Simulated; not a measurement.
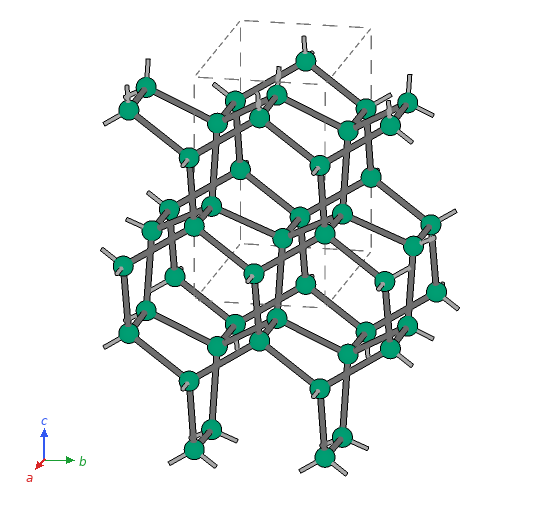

The picture shows a finite piece of the underlying net of a crystal structure, nodes on the atoms' positions. Nodes are coloured by topological kind. Short stubs are edges that leave the cut-out.

Question: What net is this?

Answer: A uninodal 4-connected, three-periodic net. It is the lon net, known from lonsdaleite, wurtzite and tridymite.

Question: Give point symbol and coordination sequence.

Answer: 6⁶, sequence 4, 12, 25, 44, 67.

Origin of the net. System Al3GaN4 (space group Pm, No. 6); source of the atomic positions: the input geometry of an electronic-structure calculation (not necessarily at equilibrium). Bonds are taken as Al–N below 2.1 Å and Ga–N below 2.2 Å; no other contact counts. Simplification: prune 0- and 1-connected atoms, fold 2-connected ones into links. Al, Ga and N are 4-connected nodes.

Timing: a run of the PBE single point behind this (8 atoms in its input) needed 14 s (wall time) on one thread of Intel Xeon Platinum 8488C (Sapphire Rapids), with a peak memory of 0.54 GiB. The host was shared with other jobs. The program was a development build.
